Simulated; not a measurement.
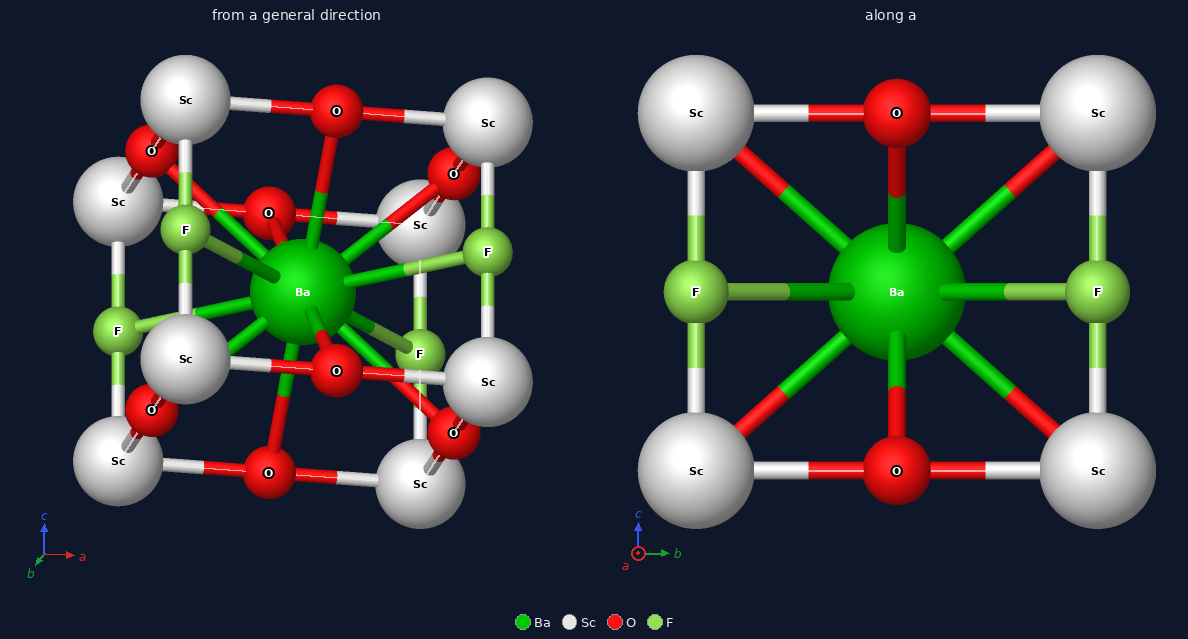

This ball-and-stick model is shown from a general direction and along the a axis. The lines enclose the conventional unit cell; boundary atoms appear with their images.

Formula?

Answer. BaScO$_{2}$F. The cell holds 1 Ba, 1 Sc, 2 O, 1 F, counting shared atoms by their share.

Which Bravais lattice does it have?

Answer. Primitive tetragonal.

Name the space group.

Answer. P4/mmm (No. 123), with Ba on 1d, Sc on 1a, O on 2f and F on 1b.

What kind of network do the bonds form?

Answer. The bonds build a three-dimensional framework.

Origin of the cell: a structure listed in the Materials Project. The cell was then strained or its atoms displaced on purpose. The program was used for an electronic-structure calculation on it.

At this level of theory the cell isn't at rest (stretched, at -14 GPa), so its distances can differ from those at equilibrium, the more so the softer the solid.

Cost: the PBEsol single point behind this (5 atoms in its input) needed 4.5 s of wall time on one thread (processor not recorded). The program was a development build.
